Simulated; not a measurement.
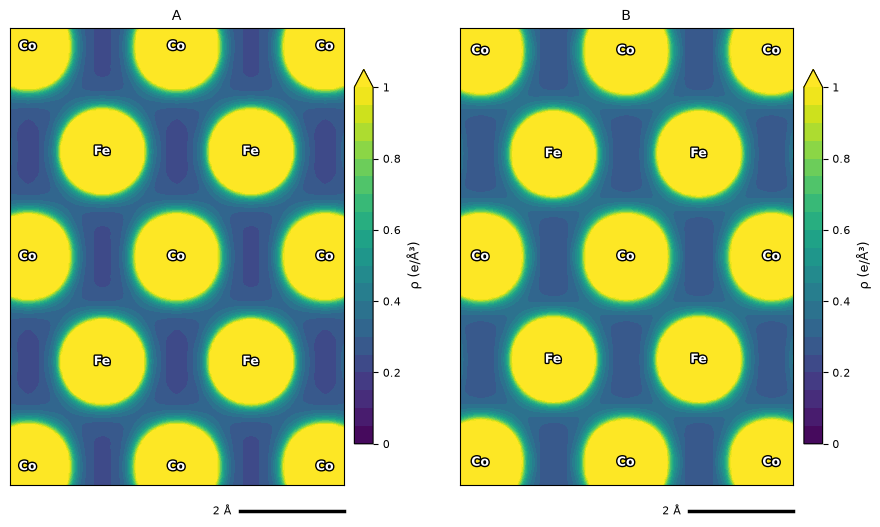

FeCo. The valence electron density of two cells that differ in size, on the (101̄) plane of each (indices in the axes of the calculation cell), at one length scale and on one colour scale; one has 11.0 and the other 11.7 Å³ an atom.

All numbers below come from Kohn-Sham DFT of a periodic cell, PBE, built-in PAW.

The density is the valence pseudo-density of a PAW calculation; it isn't the true density close to the nuclei.

The larger cell:

```xyz
2
Lattice="2.8570 0.0000 0.0000 0.0000 2.8570 0.0000 0.0000 0.0000 2.8570" Properties=species:S:1:pos:R:3 pbc="T T T"
Co    0.0000    0.0000    0.0000
Fe    1.4285    1.4285    1.4285
```

The smaller cell: a = 2.799 Å, b = 2.799 Å, c = 2.799 Å, α = 90.00°, β = 90.00°, γ = 90.00°.

Which panel shows the smaller cell, and what does the compression change?

Answer. Panel B is the smaller cell, by 6 % in volume. From the larger cell to the smaller, the shortest Fe–Co contact goes from 2.47 to 2.42 Å, and the density at its midpoint from 0.34 to 0.37 e/Å³; the pressure goes from −2.5 to 9 GPa; the largest moment (Fe) goes from 2.8 to 2.7 μB.

Two timed runs behind this (PBE single point; inputs of 2 atoms) took 3 s of wall time each, on 2 threads of Intel Xeon at 2.7 GHz. Launch command: `dft run input.yaml --threads 2 --pin off --max-ram 5120MiB --backend cpu --events-out ev --progress --plain --runs-dir out`. The hosts were shared with other jobs. The program was a development build.
